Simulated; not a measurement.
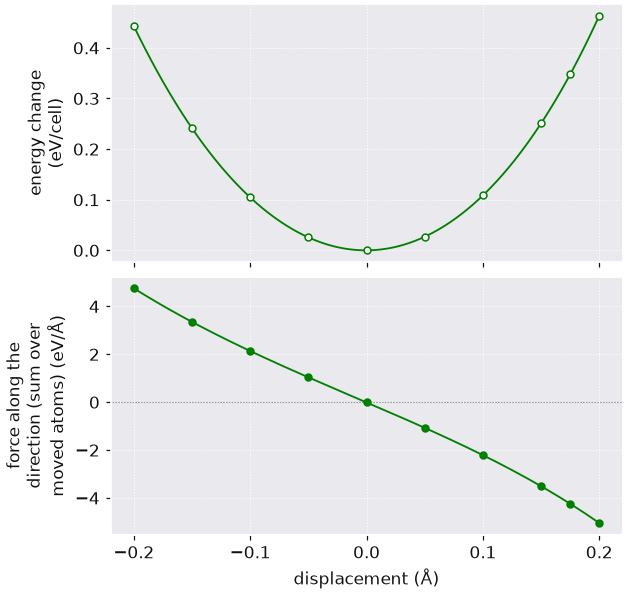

The figure shows the energy change and force along the direction (sum over moved atoms) against displacement for Be₃N₂, space group R3m (No. 160).

Cell as given: a = 5.135 Å, b = 5.135 Å, c = 5.135 Å, α = 32.10°, β = 32.10°, γ = 32.10°; 5 atoms.

Calculation: all atoms of one element of a crystal moved along a line, all else fixed, by plane-wave density functional theory with PAW datasets, free energies less that of the undisturbed cell; scalar-relativistic. Level: LDA, no spin polarisation.

- wave cutoff: 420 eV
- k mesh: 9×9×9
- occupations: Gaussian
- smearing width: 0.05 eV
- k shift: (0, 0, 0) (mesh steps)
- start: as given
- moved element: N
- direction: (0, 0, 1) (Cartesian unit vector)

The numbers behind the figure:

```csv
displacement (Å),energy change (eV/cell),force along the direction (sum over moved atoms) (eV/Å)
-0.200,0.4426,4.75
-0.150,0.2410,3.35
-0.100,0.1045,2.13
-0.050,0.0256,1.04
0.000,0.0000,-0.01
0.050,0.0269,-1.07
0.100,0.1085,-2.21
0.150,0.2508,-3.51
0.175,0.3475,-4.24
0.200,0.4635,-5.05
```

Caveats: odd k mesh can miss points on the zone edge; reference crystal is not relaxed.

Time and hardware: 10 of the runs behind this (LDA single point; inputs of 5 atoms) needed 6.3 to 6.6 s of wall time each (median 6.5 s), on one thread (processor not recorded). Launch command: `dft run input.yaml --threads 1 --pin off --max-ram 1228MiB --backend cpu --events-out ev --progress --plain --runs-dir out`. The program was a development build.
